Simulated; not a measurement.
The input:

```
crystal:
  lattice:
    - [4.8876061457, 0.0, 0.0]
    - [0.0, 8.0118159338, 0.0]
    - [0.0, 0.0, 26.2453231535]
  atoms:
    - { symbol: Sn, position: [0.0, 0.3591952758, 0.2857651992] }
    - { symbol: Ag, position: [0.5, 0.1442506995, 0.2977135523] }
    - { symbol: Ag, position: [0.0, 0.7193298092, 0.3240347914] }
    - { symbol: Ag, position: [0.5, 0.5063180609, 0.3373435145] }
    - { symbol: Ag, position: [0.0, 0.0717729822, 0.3602907049] }
    - { symbol: Ag, position: [0.5, 0.8587612339, 0.3735994281] }
    - { symbol: Ag, position: [0.0, 0.4338403436, 0.3999206671] }
    - { symbol: Sn, position: [0.5, 0.2188957674, 0.4118690202] }
    - { symbol: Sn, position: [0.0, 0.790431693, 0.4369480895] }
    - { symbol: Ag, position: [0.5, 0.5754871168, 0.4488964426] }
    - { symbol: Ag, position: [0.0, 0.1505662265, 0.4752176816] }
    - { symbol: Ag, position: [0.5, 0.9375544781, 0.4885264048] }
    - { symbol: Ag, position: [0.0, 0.5030093995, 0.5114735952] }
    - { symbol: Ag, position: [0.5, 0.2899976511, 0.5247823184] }
    - { symbol: Ag, position: [0.0, 0.8650767608, 0.5511035574] }
    - { symbol: Sn, position: [0.5, 0.6501321846, 0.5630519105] }
    - { symbol: Sn, position: [0.0, 0.2216681102, 0.5881309798] }
    - { symbol: Ag, position: [0.5, 0.006723534, 0.6000793329] }
    - { symbol: Ag, position: [0.0, 0.5818026437, 0.6264005719] }
    - { symbol: Ag, position: [0.5, 0.3687908954, 0.6397092951] }
    - { symbol: Ag, position: [0.0, 0.9342458167, 0.6626564855] }
    - { symbol: Ag, position: [0.5, 0.7212340684, 0.6759652086] }
    - { symbol: Ag, position: [0.0, 0.2963131781, 0.7022864477] }
    - { symbol: Sn, position: [0.5, 0.0813686018, 0.7142348008] }
basis:
  ecutwfc: 420
kpoints:
  mp_grid: { grid: [7, 5, 1] }
hamiltonian:
  xc: pbe
scf:
  occupations: { method: gaussian, width: 0.1 }
output:
  forces: true
  stress: true
  eigenvalues: true
  write_density: true
  write_potential: true
  elf: true
  volumetric_format: npy
efield:
  axis: 3
  dipole_correction: true
  ramp_width: 0.04
```

Command:
```bash
dft run input.yaml --threads 4 --pin off --max-ram 10240MiB --backend cpu --events-out ev --progress --plain --runs-dir out
```

What does the potential across the slab give for the work function?

The work function is 4.24 eV, the same on both faces. The two vacuum levels agree, so the slab has no net dipole along its normal. The outermost atoms are 11.2 Å apart, which leaves 15.0 Å of vacuum in a cell 26.2 Å high.

The atoms aren't at rest in this cell (largest force 0.4 eV/Å), so the relaxed material can differ.

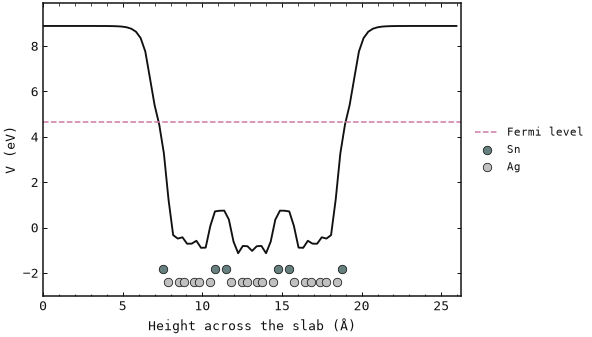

Plane-averaged electrostatic potential energy of an electron across the slab; circles at the bottom mark the heights of the atoms.

Cost: the PBE single point behind this (24 atoms in its input) needed 3.8 min of wall time on 4 threads of Intel Xeon Platinum 8259CL (Skylake/Cascade Lake), with a peak memory of 5.6 GiB. The host was shared with other jobs. The program was a development build.
